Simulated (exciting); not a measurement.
# A series of single points on Al

System: Al (Im-3m, 1 atom in the cell).
Method: Kohn-Sham DFT of a periodic cell, PBE, all-electron LAPW+lo, shipped species files, no spin polarisation (exciting sodium).

The 7 runs differ only in the geometry, by an even scaling of the cell at fixed fractional positions. The structure derives from a Materials Project entry.

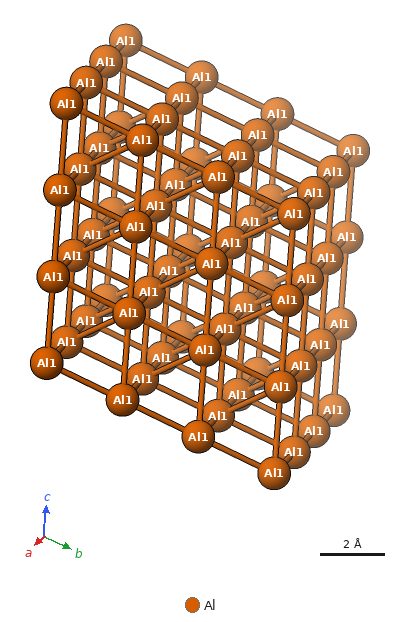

Figure 1. The structure of run 4 (ball-and-stick view of the cell of the calculation, repeated 3 × 3 × 3, seen slightly off an axis; atoms are numbered from 1 in the order of the input).

## Input of run 4
```
<input>
  <title>Al</title>
  <structure speciespath="./" tshift="false">
    <crystal scale="1">
      <basevect>-3.006967528486 3.006967528486 3.006967528486</basevect>
      <basevect>3.006967528486 -3.006967528486 3.006967528486</basevect>
      <basevect>3.006967528486 3.006967528486 -3.006967528486</basevect>
    </crystal>
    <species speciesfile="Al.xml" rmt="2">
      <atom coord="0.000000000000 0.000000000000 0.000000000000"/>
    </species>
  </structure>
  <groundstate do="fromscratch" ngridk="12 12 12" rgkmax="7.5" gmaxvr="14" lmaxapw="10" lmaxmat="10" lmaxvr="8" xctype="GGA_PBE" stype="Fermi Dirac" swidth="0.00183747" nempty="8" ValenceRelativity="iora*" epsengy="1e-05" epspot="1e-05" maxscl="60" tforce="true" outputlevel="normal"/>
</input>
```

Command:
```bash
OMP_NUM_THREADS=1 exciting_smp
```

Lattice vectors (Å) and fractional positions of run 4:
```
  -1.591219    1.591219    1.591219
   1.591219   -1.591219    1.591219
   1.591219    1.591219   -1.591219
Al  0.000000  0.000000  0.000000
```

Run 5 has the same physical settings and fractional positions; its lattice vectors (Å) are:
```
  -1.601757    1.601757    1.601757
   1.601757   -1.601757    1.601757
   1.601757    1.601757   -1.601757
```

## Results, with one run withheld

| run | volume per atom (Å³) | free energy per atom, from the lowest run given (meV) |
| --- | --- | --- |
| 1 | 15.149 | 49.59 |
| 2 | 15.471 | 32.32 |
| 3 | 15.793 | 18.98 |
| 4 | 16.116 | 9.34 |
| 5 | 16.438 | ? |
| 6 | 16.760 | 0.15 |
| 7 | 17.083 | 0.00 |

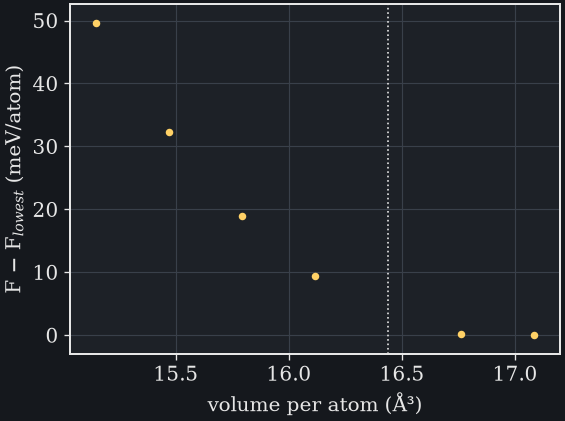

Figure 2. Free energy per atom of the runs given; the dotted line marks run 5.

What should run 5 give?

A cubic polynomial in V^(−2/3) (the Birch–Murnaghan form), fitted to the 6 runs given, misses them by at most 0.02 meV per atom. With x = V^(−2/3) − 0.15724 Å⁻², it reads F = 11.352 + 4124.8 x + 3.595e+05 x² − 1.072e+06 x³ (meV per atom). At run 5 it gives 3.17 meV per atom, and the run itself gives 3.37. The fit has its minimum at 16.934 Å³ per atom, where V d²F/dV² gives 73 GPa: the bulk modulus at this level, since symmetry fixes the shape and the positions.

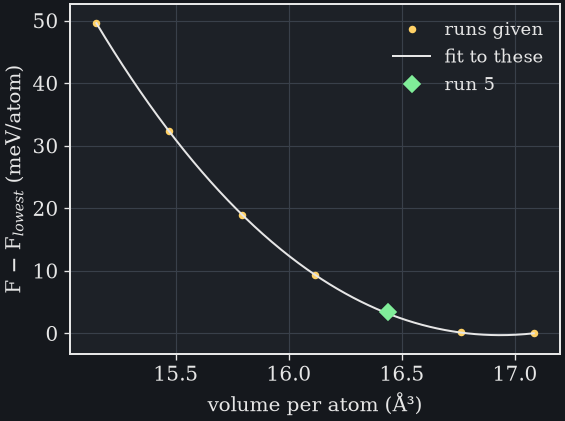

Figure 3. The fit and the withheld run.

## Some lines of the output (run 5)
```
[...]
 Total energy                               :      -242.81773737
 Fermi energy                               :         0.26869322
 DOS at Fermi energy (states/Ha/cell)       :        13.09235229
 Absolute change in total energy   (target) :  0.155247E-04  ( 0.100000E-04)
 Total energy                               :      -242.81773717
 Fermi energy                               :         0.26869321
 DOS at Fermi energy (states/Ha/cell)       :        13.09236495
 Absolute change in total energy   (target) :  0.206975E-06  ( 0.100000E-04)
 Total energy                               :      -242.81773719
 Fermi energy                               :         0.26869320
 DOS at Fermi energy (states/Ha/cell)       :        13.09236529
 Absolute change in total energy   (target) :  0.241306E-07  ( 0.100000E-04)
 Total energy                               :      -242.81773718
 DOS at Fermi energy (states/Ha/cell)       :        13.09236519
```

Wall time of the runs: PBE single point, 14 s; PBE equation of state (6 runs), 13 to 14 s each. They ran on one thread of Arm Neoverse V2. The times give a sense of scale, and aren't a controlled comparison. The hosts were shared with other jobs.
